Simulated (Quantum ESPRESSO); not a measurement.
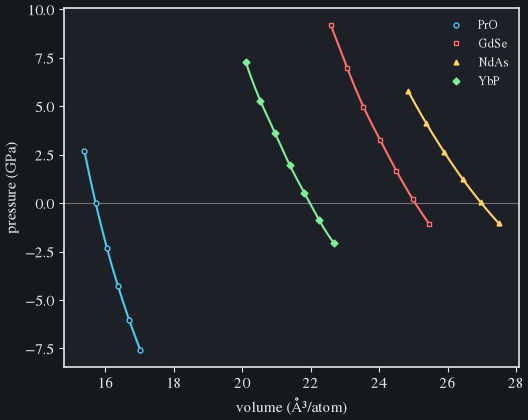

The plot gives the computed pressure against volume, with one curve for each compound, for GdSe, NdAs, PrO and YbP (all in space group Fm-3m (No. 225)).

How it was computed, with Quantum ESPRESSO 7.5: plane-wave DFT, collinear spins; energies at scaled volumes of the given cell, shape and fractions fixed, counted from the fit's minimum, third-order Birch-Murnaghan fit. Level: PBE, collinear spin.

```json
{"setting": "occupations", "value": "Fermi–Dirac"}
{"setting": "smearing width", "value": "0.05 eV"}
{"setting": "potentials", "value": "SSSP 1.3 efficiency PBE"}
{"setting": "wave cutoff", "value": "748.3 eV"}
{"setting": "density cutoff", "value": "5987 eV"}
```

Settings that differ: PrO: k mesh 9×9×9; GdSe: k mesh 8×8×8; NdAs: k mesh 8×8×8; YbP: k mesh 8×8×8.

Q: Order the curves by fitted equilibrium volume, smallest first.

A: PrO 15.738, YbP 22.005, GdSe 25.075, NdAs 26.995 Å³/atom.

Q: For PrO: how does the pressure vary with volume?

A: It falls from 2.68 GPa at volume 15.39 Å³/atom to −7.60 GPa at 17.03 Å³/atom, and changes sign near 15.72 Å³/atom.

Q: For GdSe: how does the pressure vary with volume?

A: It falls from 9.22 GPa at volume 22.58 Å³/atom to −1.07 GPa at 25.47 Å³/atom, and changes sign near 25.06 Å³/atom.

Q: For NdAs: what does the pressure do across the range?

A: It falls from 5.78 GPa at volume 24.85 Å³/atom to −1.04 GPa at 27.49 Å³/atom, and changes sign near 26.99 Å³/atom.

Keep in mind: may lie on a higher state (PrO, NdAs).

Time and hardware: 4 timed runs behind this (PBE equation of state; inputs of 2 atoms) took 8.9 to 21 min of wall time each, on one thread of various Arm Neoverse and Intel Xeon processors. Launch command: `OMP_NUM_THREADS=1 pw.x -in pw.in > pw.out`. The hosts were shared, so the times are rough.
